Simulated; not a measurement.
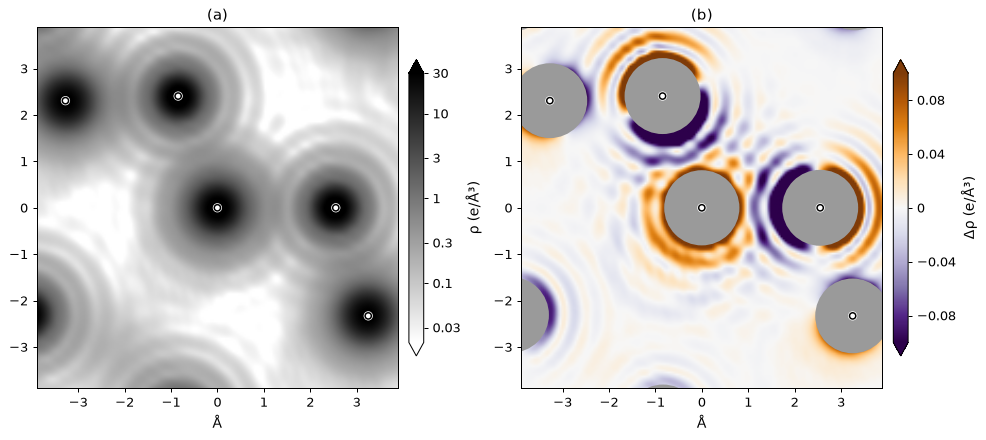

A point defect in GaAs, in a 48-site supercell (relaxed): (a) valence pseudo-density and (b) its difference from the perfect crystal, on a plane through the defect site (centre) and two of its neighbours; periodic copies of the defect may show near the edges. Circles mark nuclei; grey discs cover the cores in (b).

Host space group P6_3mc; k mesh 2×2×2, Gaussian smearing of 0.05 eV; spin-polarised. The host cell comes from a database of computed structures, not from a measurement. The defect started at one place with small seeded moments; other sites and spin states weren't tried.

Theory: DFT PBE, scalar-relativistic, plane waves, PAW.

Q: Which defect is it: interstitial H, Se on an arsenic site or interstitial Li?

A: Se on an arsenic site: the site holds an atom whose density differs from that of its host twins. Counted by group (filled d shells left out), the cell holds 1 valence electron more than the perfect one, and no moment. The electron count is odd, yet no moment remains: both spins share partly filled bands (by smearing, or filled at some k-points only), which isn't shown to be the ground state.

Time and hardware: 3 timed runs behind this (inputs of 48 atoms) needed 26 s to 5.1 min of wall time each, on 8 threads of Arm Neoverse V2. Launch command: `dft run input.yaml --threads 8 --pin off --max-ram 16384MiB --backend cpu --events-out ev --progress --plain --runs-dir out`. The machines were shared with other jobs. The program was a development build.
